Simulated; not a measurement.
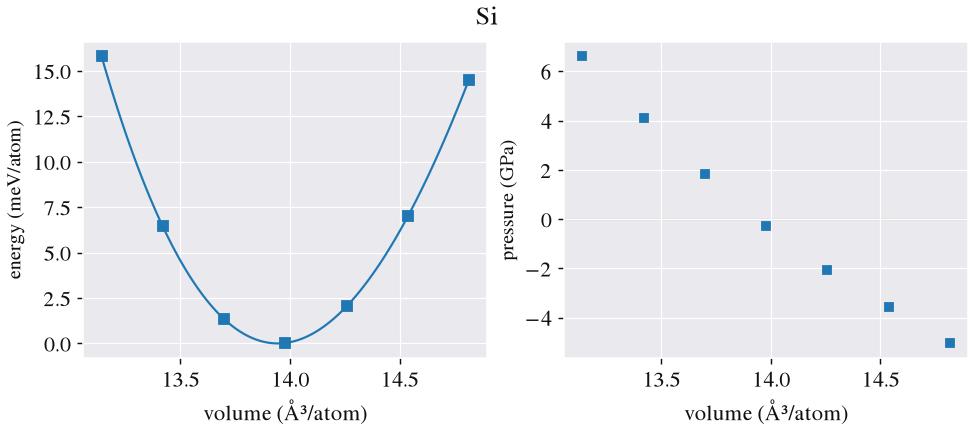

Energy and pressure against volume for Si, space group I4/mmm (No. 139).

A third-order Birch–Murnaghan fit gives V0 = 13.94 Å³/atom, B0 = 96.6 GPa and B′ = 5.2. The energy is 15.81 meV/atom at volume 13.14 Å³/atom and 14.52 meV/atom at 14.82 Å³/atom; the lowest computed point is at volume 13.98 Å³/atom (0.00 meV/atom). The pressure falls from 6.62 GPa at volume 13.14 Å³/atom to −5.05 GPa at 14.82 Å³/atom, and changes sign near 13.94 Å³/atom.

Calculation: plane-wave DFT, no spin polarisation; energies at scaled volumes of the given cell, shape and fractions fixed, counted from the fit's minimum, third-order Birch-Murnaghan fit. Level: LDA.

```
       setting        value
        k mesh     13×13×13
   occupations  Fermi–Dirac
smearing width      0.05 eV
    potentials   built-in PAW
   wave cutoff       420 eV
density cutoff      1680 eV
```

Cell as given: a = 2.653 Å, b = 2.653 Å, c = 2.653 Å, α = 104.34°, β = 104.34°, γ = 120.30°; 1 atom.

Note: the atomic fractions, and in a volume scan the shape, are frozen while scaling, which makes layered, chain and framework solids too stiff.

Time and hardware: a run of the LDA equation of state behind this took 32 s (wall time) on 2 threads of Intel Xeon at 2.5 GHz (Skylake/Cascade Lake). The host was shared, and the program was a development build.
